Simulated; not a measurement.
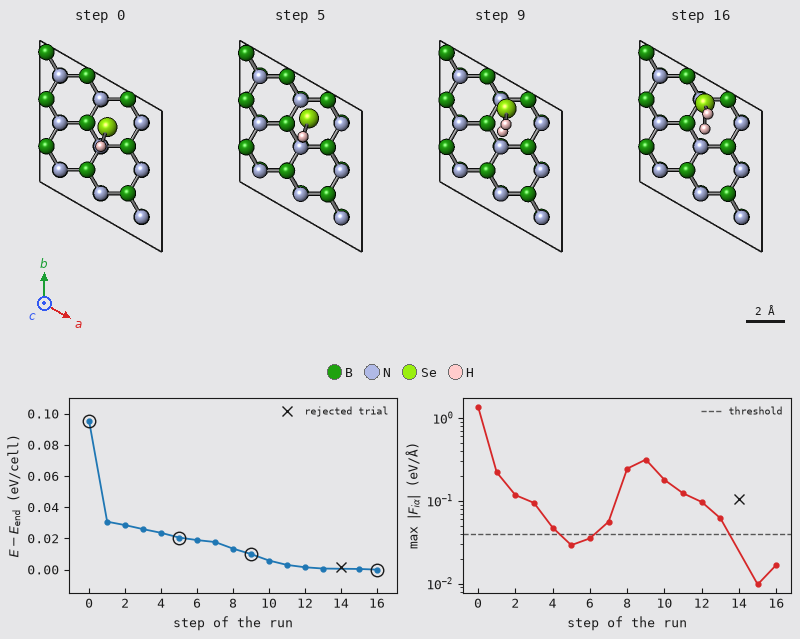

Frames of a constrained relaxation of a slab of composition B$_{18}$H$_{2}$SeN$_{18}$ (cut from the P6_3/mmc phase), marked on the history of the run. The picture is a ball-and-stick view of the cell of the calculation, outlined in the plane, without the vacuum (origin shifted), seen along the c axis.

Case: 1 H2Se a cell, upright, over a top N site. The slab is the (0 0 1) face of BN with H2Se on it. 18 atoms are held fixed.

Theory: DFT PBE+D3(BJ), scalar-relativistic, plane waves, PAW. Settings: plane-wave cutoff 420 eV; k-point mesh 3 × 3 × 1; occupations gaussian; smearing width 0.05 eV; no spin polarisation; dipole correction; atoms relaxed in a fixed cell; force threshold 0.04 eV/Å; at most 100 steps.

Describe the path.

Over 15 accepted moves (16 points after the start) the energy falls by 95.1 meV per cell of the calculation. The largest force component goes from 1.4 to 0.017 eV/Å. The line search rejected the trial step at point 14 of the run, counted from 0. The forces were under the threshold at step 5, but the run went on from there. The atom that moves furthest is an H atom (1.77 Å within the plane). Largest moves by element: H 1.77 Å, Se 1.32 Å, N 0.04 Å, B 0.04 Å. The cell doesn't change. Near-neighbour distances that change, for instance: H–Se 1.536 → 1.480 Å. From step 0 to 5: an H atom moves most (0.54 Å), energy −74.5 meV per cell of the calculation. From step 5 to 9: an H atom moves most (0.67 Å), energy −10.6 meV per cell of the calculation. From step 9 to 16: an H atom moves most (0.57 Å), energy −10.0 meV per cell of the calculation.

| step | E − E(0), meV/atom | largest force component, eV/Å | note |
| --- | --- | --- | --- |
| 0 | 0.00 | 1.3695 |  |
| 1 | -1.65 | 0.2207 |  |
| 2 | -1.71 | 0.1172 |  |
| 3 | -1.77 | 0.0943 |  |
| 4 | -1.83 | 0.0474 |  |
| 5 | -1.91 | 0.0291 |  |
| 6 | -1.95 | 0.0352 |  |
| 7 | -1.98 | 0.0558 |  |
| 8 | -2.09 | 0.2444 |  |
| 9 | -2.18 | 0.3142 |  |
| 10 | -2.29 | 0.1788 |  |
| 11 | -2.36 | 0.1230 |  |
| 12 | -2.40 | 0.0966 |  |
| 13 | -2.42 | 0.0615 |  |
| 14 | -2.40 | 0.1061 | rejected |
| 15 | -2.43 | 0.0098 |  |
| 16 | -2.44 | 0.0168 |  |

Limits of the set-up: the periodic images lie only 7.5 Å apart, so the values are limited by the cell's size.

The PBE+D3(BJ) relaxation behind this (39 atoms in its input) took 4.1 min of wall time on 4 threads of Intel Xeon 6975P-C (Granite Rapids), with a peak memory of 3 GiB. The command was `dft run input.yaml --threads 4 --pin off --max-ram 10240MiB --backend cpu --events-out ev --progress --plain --runs-dir out`. The host was shared with other jobs. The program was a development build.
